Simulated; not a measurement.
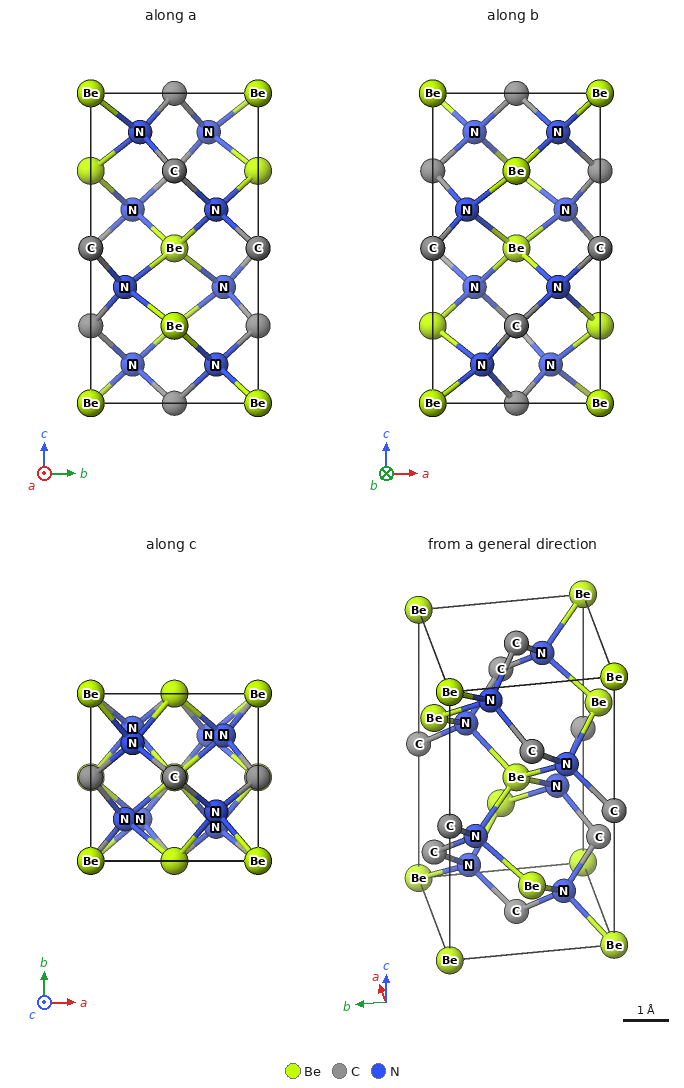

Ball-and-stick representation of a periodic structure, projected along the a axis, along the b axis, along the c axis and from a general direction. The frame is the conventional unit cell; atoms at its boundary are shown with their periodic copies.

The cell is given by a = 3.75 Å, b = 3.75 Å, c = 6.95 Å, α = 90.00°, β = 90.00°, γ = 90.00°.

Bond cut-offs: Be–N up to 2.13 Å, C–N up to 1.71 Å (cut-off distances).

Question: Find the formula by counting the atoms in the cell.

Answer: BeCN2. The cell holds 4 Be, 4 C, 8 N, counting shared atoms by their share.

Question: Lattice type?

Answer: Body-centred tetragonal.

Question: What is the name of this structure type?

Answer: Chalcopyrite.

Question: What is the coordination of Be?

Answer: Four N in a distorted tetrahedral arrangement at about 1.7 Å.

Question: How many neighbours does N have, and of what kind?

Answer: Each N has two Be and two C in a distorted tetrahedral arrangement (about 1.7 Å to Be, 1.5 Å to C).

Question: Does the bonding give isolated units, chains, sheets or a framework?

Answer: The bonds build a three-dimensional framework.

It goes back to a structure listed in the Materials Project. Earlier steps of the study may have refined or changed the cell and positions. It went into a calculation with the program.

Run time: a run of the PBE single point behind this (8 atoms in its input) took 0.78 s (wall time) on 4 threads (processor not recorded). Launch command: `dft run input.yaml --threads 4 --pin off --max-ram 9216MiB --backend cpu --events-out ev --progress --plain --runs-dir out`. The program was a development build.
